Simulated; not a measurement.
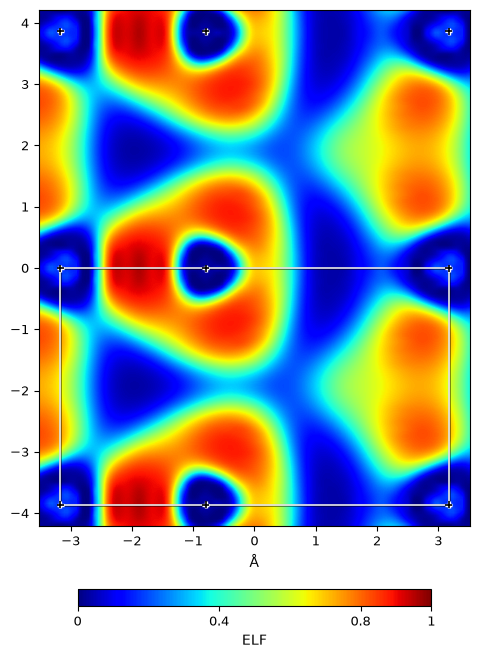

The ELF on a plane through atoms (crosses mark nuclei in the plane).

All numbers below come from DFT PBEsol, scalar-relativistic, plane waves, PAW.

Candidates:
A. Al₁₆P₁₆H (cell charge +1, with a compensating background) (cell with a defect), a = 7.72 Å, b = 7.72 Å, c = 12.68 Å, α = 90.00°, β = 90.00°, γ = 120.00°. 
B. AlP, a = 3.86 Å, b = 3.86 Å, c = 6.34 Å, α = 90.00°, β = 90.00°, γ = 120.00°. Space group P6₃mc; a cell that goes back to a database of computed crystals (as listed there, or changed since), not necessarily the ambient phase.

Q: Which candidate gave the map?

A: Candidate B: AlP on the (11̄0) plane of the conventional cell, which holds Al and P. Al–P (2.38 Å): the ELF peaks at about 0.95 between the atoms; localised, covalent bonding.

Of two timed runs behind this (inputs of 4 to 33 atoms), the shorter needed 9.2 s of wall time and the longer 3.4 min, on 4 threads of Arm Neoverse V1 or Intel Xeon Platinum 8259CL (Skylake/Cascade Lake). The hosts were shared, and the program was a development build.
